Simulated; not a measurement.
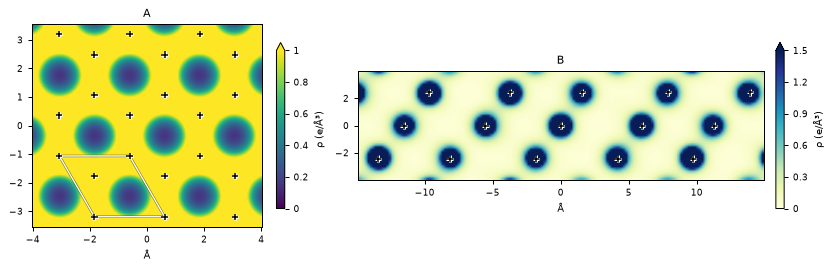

The valence electron density of 2 systems, each on a plane through atoms (crosses mark nuclei in the plane).

Theory: DFT PBEsol, scalar-relativistic, plane waves, PAW.

System 1: C, the (001) plane of the conventional cell. Space group R-3m; a structure from a database of computed crystals, not necessarily the ambient phase.

```xyz
12
Lattice="2.4588 0.0000 0.0000 -1.2294 2.1294 0.0000 0.0000 0.0000 23.0319" Properties=species:S:1:pos:R:3 pbc="T T T"
C     1.2294    0.7098    5.8543
C     0.0000    1.4196   13.5315
C     0.0000    0.0000   21.2087
C     0.0000    0.0000    5.8540
C     1.2294    0.7098   13.5313
C     0.0000    1.4196   21.2087
C     1.2294    0.7098    1.8232
C     0.0000    1.4196    9.5007
C     0.0000    0.0000   17.1779
C     0.0000    0.0000    1.8232
C     1.2294    0.7098    9.5004
C     0.0000    1.4196   17.1777
```

System 2: Bi2TeSe2, the (110) plane of the conventional cell. Space group R3m; a generated structure, not necessarily the stable one.

```xyz
15
Lattice="4.2095 0.0000 0.0000 -2.1048 3.6456 0.0000 0.0000 0.0000 29.1340" Properties=species:S:1:pos:R:3 pbc="T T T"
Bi    0.0000    2.4304    1.9161
Bi    0.0000    0.0000   11.6277
Bi    2.1048    1.2152   21.3389
Bi    0.0000    2.4304    7.8851
Bi    0.0000    0.0000   17.5963
Bi    2.1048    1.2152   27.3079
Se    0.0000    0.0000    0.0743
Se    2.1048    1.2152    9.7858
Se    0.0000    2.4304   19.4970
Te    0.0000    0.0000    6.0908
Te    2.1048    1.2152   15.8020
Te    0.0000    2.4304   25.5135
Se    2.1048    1.2152    3.4562
Se    0.0000    2.4304   13.1674
Se    0.0000    0.0000   22.8786
```

Question: Match each panel to its system.

Answer: Panel A is system 1, C: the plane holds C. C–C (1.42 Å): ρ at the midpoint is about 2 e/Å³. Panel B is system 2, Bi2TeSe2: the plane holds Bi, Se and Te. Bi–Se (2.88 Å): ρ at the midpoint is about 0.32 e/Å³.

Wall-clock times: PBEsol single point (4 atoms), 36 s on one thread; PBEsol cell relaxation (5 atoms), 6.7 min on 2 threads. They ran on Arm Neoverse V1. Launch command of the longer: `dft run input.yaml --threads 2 --pin off --max-ram 5120MiB --backend cpu --events-out ev --progress --plain --runs-dir out`. Each time covers all that its run computed. The hosts were shared, so the times are rough. The program was a development build.
